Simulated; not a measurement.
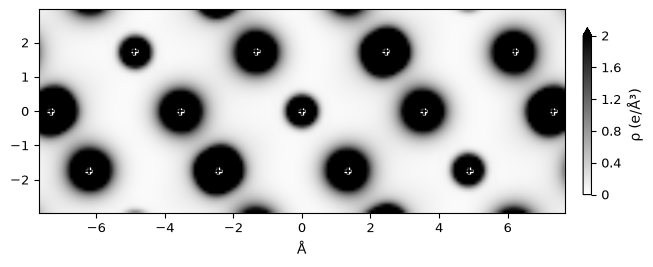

The valence electron density on a plane through atoms (crosses mark nuclei in the plane).

All numbers below come from an electronic-structure code, DFT PBE, scalar-relativistic, plane waves, PAW.

Candidates:
A. HgTe, a = 4.70 Å, b = 4.70 Å, c = 7.71 Å, α = 90.00°, β = 90.00°, γ = 120.00°. Space group P6₃mc; a generated structure, not necessarily the stable one.
B. TiPbO3, a = 4.02 Å, b = 4.02 Å, c = 3.79 Å, α = 90.00°, β = 90.00°, γ = 90.00°. Space group P4/mmm; a structure from a database of computed crystals, not necessarily the ambient phase; changed on purpose from its base cell (uniaxial strain along c, a, b and atoms relaxed: -4.5 %); computed pressure about 4 GPa in this cell; computed without spin polarisation.
C. LiMnO2, a = 3.02 Å, b = 3.02 Å, c = 14.65 Å, α = 90.00°, β = 90.00°, γ = 120.00°. Space group R-3m; a cell that goes back to a database of computed crystals (as listed there, or changed since), not necessarily the ambient phase; not relaxed (largest force 1.1 eV/Å); computed pressure about −23 GPa in this cell; computed without spin polarisation.

Which system is this?

Answer. Candidate C: LiMnO2 on the (110) plane of the conventional cell, which holds Li, Mn and O. Mn–O (2.07 Å): the density is about 0.5 e/Å³ at the midpoint. Li–O (2.20 Å): ρ is about 0.2 e/Å³ halfway.

Wall time of the runs: PBE single point (4 atoms), 15 s; PBE cell relaxation (2 runs, 4 to 5 atoms), 24 to 47 s each. They ran on one thread of Intel Xeon 6975P-C (Granite Rapids). Launch command: `dft run input.yaml --threads 1 --pin off --max-ram 2560MiB --backend cpu --events-out ev --progress --plain --runs-dir out`. This isn't a like-for-like benchmark. The hosts were shared, so the times are rough. The program was a development build.
